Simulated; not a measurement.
ZnS: several calculations on one system

**1. Relaxation**

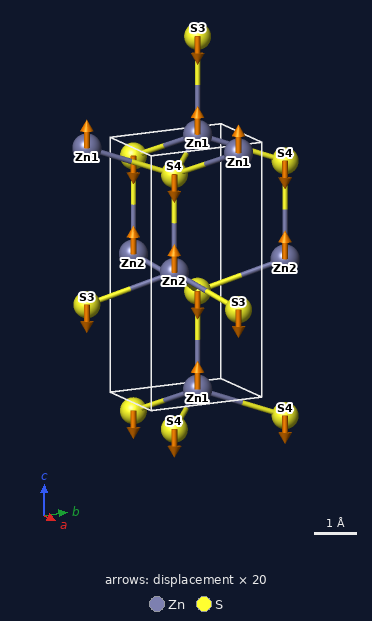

A relaxation of crystalline ZnS (set up in P6_3mc). The starting structure is drawn; orange arrows show the displacements (the part carried along by the change of the cell is left out), 20 times their true length.

A ball-and-stick model of the cell of the calculation, seen slightly off an axis.

Theory: DFT PBE+D3(BJ), scalar-relativistic, plane waves, PAW.

The input:
```yaml
crystal:
  lattice:
    - [3.8109987816, 0.0, 0.0]
    - [-1.9054993908, 3.3004217586, 0.0]
    - [0.0, 0.0, 6.234]
  atoms:
    - { symbol: Zn, position: [0.3333333333, 0.6666666667, 0.0] }
    - { symbol: Zn, position: [0.6666666667, 0.3333333333, 0.5] }
    - { symbol: S, position: [0.3333333333, 0.6666666667, 0.385] }
    - { symbol: S, position: [0.6666666667, 0.3333333333, 0.885] }
basis:
  ecutwfc: 420
kpoints:
  mp_grid: { grid: [12, 12, 6] }
hamiltonian:
  xc: pbe
  dispersion: d3bj
scf:
  occupations: { method: gaussian, width: 0.02 }
output:
  forces: true
  stress: true
  eigenvalues: true
  write_density: true
  write_potential: true
  elf: true
  volumetric_format: npy
relax:
  adjacent_minimum: "off"
  f_tol: 0.005
  max_steps: 80
  cell: { stress_tol: 0.05 }
```

Launched with:
```bash
dft run input.yaml --threads 4 --pin off --max-ram 10240MiB --backend cpu --events-out ev --progress --plain --runs-dir out
```

What happened in the run?

The largest moves relative to the cell, 0.035 Å, are those of Zn1, Zn2, S3 and S4. S3 goes along −c. Largest moves by element: S 0.035 Å, Zn 0.035 Å. The drawn cell changes as follows: a = b 3.811 → 3.794 Å (−0.4 %), c 6.234 → 6.235 Å (0.0 %); the volume changes by −0.9 %. Near-neighbour distances that change, for instance: Zn1–S3 2.400 → 2.331 Å, Zn1–S4 2.314 → 2.328 Å. The space group stays P6_3mc (No. 186). The energy falls by 5.8 meV per atom in 3 accepted moves (4 points after the start). Largest force component: 0.32 eV/Å at the start, under 0.0001 eV/Å at the end. Pressure: −0.44 GPa at the start and 0.03 GPa at the end. At 1 point the geometry stayed and the basis and grid were re-selected for the new cell (energy shift of 0.1 meV per atom at most each time).

**2. Relaxation**

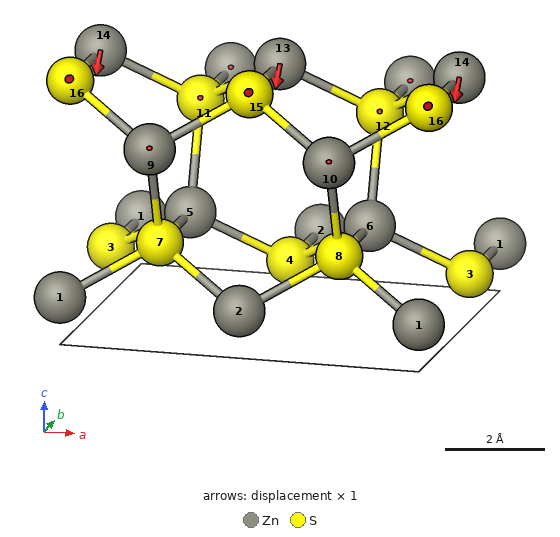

A constrained relaxation of a slab of composition ZnS (cut from the P6_3mc phase). The starting structure is drawn; red arrows show the displacements, at their true length.

The picture is a ball-and-stick view of the cell of the calculation, outlined in the plane, without the vacuum (origin shifted), seen slightly off an axis.

Case: clean slab, lower planes held. The slab is the (1 0 0) face of ZnS. 8 atoms are held fixed.

Level of theory: DFT PBE+D3(BJ), scalar-relativistic, plane waves, PAW. Settings: plane-wave cutoff 420 eV; k-point mesh 2 × 3 × 1; occupations gaussian; smearing width 0.05 eV; no spin polarisation; dipole correction; atoms relaxed in a fixed cell; force threshold 0.03 eV/Å; at most 70 steps.

> Atoms of which element are displaced furthest, and by how much?

Zinc: up to 0.59 Å, against 0.22 Å for sulfur.

> Describe the change and its energy.

Over 4 geometry steps the energy falls by 0.940 eV per cell of the calculation. Largest force component left free by the constraints: 1.2 eV/Å at the start, 0.016 eV/Å at the end. The largest moves, 0.59 Å, are those of Zn13 and Zn14. Zn13 goes at 39° to the normal (−c side). By element the largest moves are Zn 0.59 Å, S 0.22 Å. The cell stays as it was. Some distances before and after: Zn13–S15 2.331 → 2.210 Å, S7–Zn9 2.328 → 2.429 Å, S11–Zn13 2.328 → 2.268 Å, Zn5–S11 2.328 → 2.383 Å. Among the angles between lasting bonds that change: Zn6–S12–Zn13 109.2° → 94.9°, S11–Zn14–S16 109.8° → 122.5°, Zn9–S16–Zn14 109.8° → 97.9°. Cost: 57 s on 4 threads of Arm Neoverse V2, with other jobs on the host, peak memory 1.6 GiB.

**3. Scan**

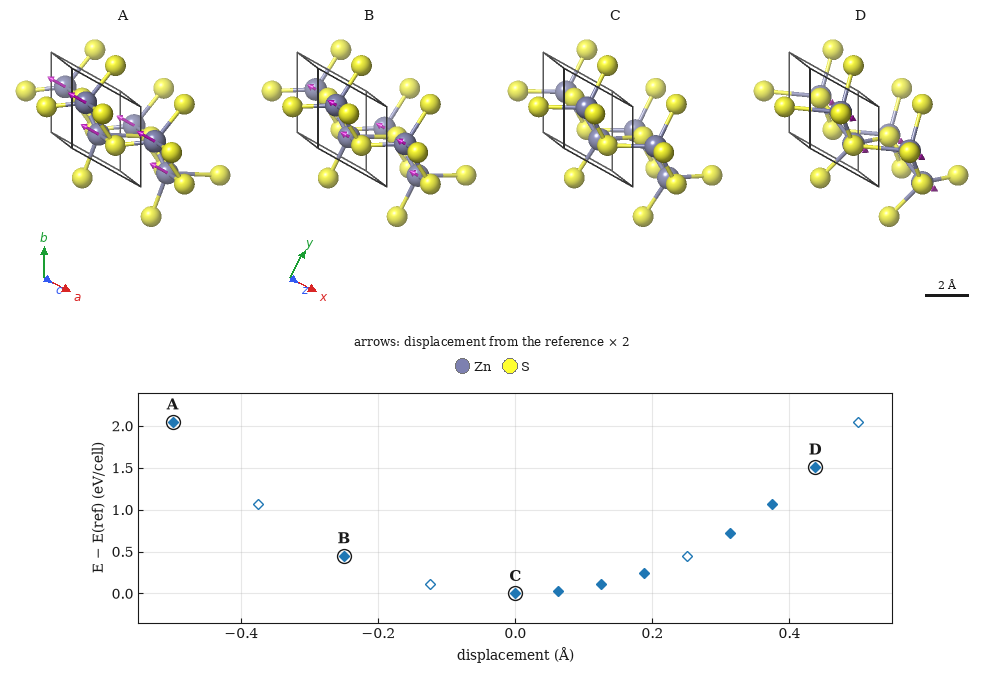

A scan of solid ZnS (P6_3mc): the whole Zn sublattice is shifted rigidly, along Cartesian [1 0 0], all else fixed. The lettered frames are marked on the plot. Hollow markers are points alike by symmetry, not computed again. The picture is a ball-and-stick view of the cell of the calculation, repeated 2 × 1 × 1 with one cell outlined, seen along the c axis, with a slight tilt. Purple arrows: displacements from the reference.

Computed with DFT PBE, scalar-relativistic, plane waves, PAW. (plane-wave cutoff 420 eV; k-point mesh 12 × 12 × 6; occupations gaussian; smearing width 0.05 eV; no spin polarisation). Energies (free energies at the smearing named) are counted from the cell as listed in its source, which wasn't relaxed.

### Describe the profile.

The lowest computed point lies at the displacement 0.00 Å (0.00 eV/cell). A fit over the points gives a curvature at zero of about 14 eV/Å² per cell. The well is symmetric. At the highest point the shortest interatomic distance is 1.92 Å, against 2.31 Å in the reference. The distortion takes the space group from P6_3mc to Cc.

The computed points:

```tsv
displacement (Å)	E − E(ref) (eV/cell)
−0.5000	2.05
−0.3750	1.07
−0.2500	0.45
−0.1250	0.11
0.0000	0.00
0.0625	0.03
0.1250	0.11
0.1875	0.25
0.2500	0.45
0.3125	0.72
0.3750	1.07
0.4375	1.51
0.5000	2.05
```

Points that are alike by symmetry were computed once.
